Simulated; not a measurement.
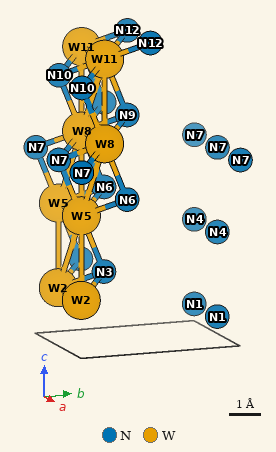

A slab of composition WN2 (cut from the R-3m phase), before the constrained relaxation. A ball-and-stick model of the 2 × 1 repeat of the cell, outlined in the plane, without the vacuum, seen slightly off an axis.

Case: clean slab, lower half held. The slab is the (1 0 1) face of WN2. 6 atoms are held fixed.

Theory: DFT PBE, scalar-relativistic, plane waves, PAW.

Input file:
```yaml
crystal:
  lattice:
    - [3.0178077053, 0.0, 0.0]
    - [-1.5089038527, 5.7713587096, 0.0]
    - [0.0, 0.0, 26.1591464927]
  atoms:
    - { symbol: "N", position: [0.9337423922, 0.8674847844, 0.3249341488] }
    - { symbol: W, position: [0.5341772412, 0.0683544824, 0.3518556869] }
    - { symbol: "N", position: [0.1346120901, 0.2692241803, 0.378777225] }
    - { symbol: "N", position: [0.4679196334, 0.9358392668, 0.4236970242] }
    - { symbol: W, position: [0.0683544824, 0.1367089647, 0.4506185623] }
    - { symbol: "N", position: [0.6687893313, 0.3375786626, 0.4775401004] }
    - { symbol: "N", position: [0.0020968746, 0.0041937492, 0.5224598996] }
    - { symbol: W, position: [0.6025317235, 0.2050634471, 0.5493814377] }
    - { symbol: "N", position: [0.2029665725, 0.405933145, 0.5763029758] }
    - { symbol: "N", position: [0.5362741158, 0.0725482315, 0.621222775] }
    - { symbol: W, position: [0.1367089647, 0.2734179294, 0.6481443131] }
    - { symbol: "N", position: [0.7371438137, 0.4742876273, 0.6750658512] }
basis:
  ecutwfc: 420
kpoints:
  mp_grid: { grid: [10, 5, 1] }
hamiltonian:
  xc: pbe
scf:
  occupations: { method: gaussian, width: 0.05 }
output:
  forces: true
  eigenvalues: true
  write_density: true
  write_potential: true
  elf: true
  volumetric_format: npy
relax:
  adjacent_minimum: "off"
  f_tol: 0.03
  max_steps: 70
  constraints: [{ sites: [0, 1, 2, 3, 4, 5] }]
efield:
  axis: 3
  dipole_correction: true
  ramp_width: 0.04
```

Run as
```bash
dft run input.yaml --threads 2 --pin off --max-ram 5120MiB --backend cpu --events-out ev --progress --plain --runs-dir out
```

**Where does the constrained relaxation end?**

The largest move is that of W11, 0.53 Å at 75° to the normal (−c side). By element the largest moves are W 0.53 Å, N 0.22 Å. The lattice vectors keep their values. Near-neighbour distances that change, for instance: N9–W11 2.029 → 1.847 Å, W8–N9 2.029 → 2.187 Å, W8–N10 2.029 → 1.874 Å, N10–W11 2.029 → 2.178 Å. Among the angles between lasting bonds that change: W11–N12–W11 96.1° → 106.6°, W8–N9–W8 96.1° → 87.3°, W11–N10–W11 96.1° → 87.7°. Over 8 accepted moves (10 points after the start) the energy falls by 1.259 eV per cell of the calculation. Largest force component: 4.7 eV/Å at the start, 0.027 eV/Å at the end. The line search rejected the trial step at point 9 of the run, counted from 0. 1 step only repeated the SCF at the same geometry. The forces were under the threshold at step 6, but the run went on from there. The run took 6.3 min on 2 threads of Intel(R) Xeon(R) Platinum 8488C (Sapphire Rapids), with other jobs on the host, peak memory 1 GiB.

History of the run:

| step | E − E(0), meV/atom | largest force component, eV/Å | note |
| --- | --- | --- | --- |
| 0 | 0.00 | 4.7453 |  |
| 1 | -66.75 | 2.6257 |  |
| 2 | -89.51 | 1.7033 |  |
| 3 | -99.01 | 0.7866 |  |
| 4 | -103.88 | 0.3001 |  |
| 5 | -104.60 | 0.1182 |  |
| 6 | -104.74 | 0.0267 |  |
| 7 | -104.74 | 0.0269 | same geometry, SCF repeated |
| 8 | -104.85 | 0.0305 |  |
| 9 | -102.71 | 0.9717 | rejected |
| 10 | -104.88 | 0.0269 |  |

The end point in the same view:

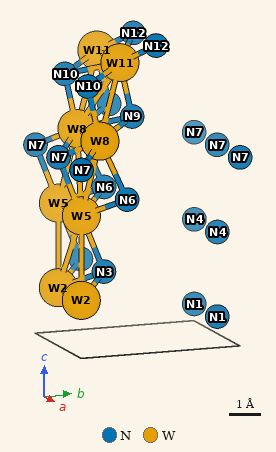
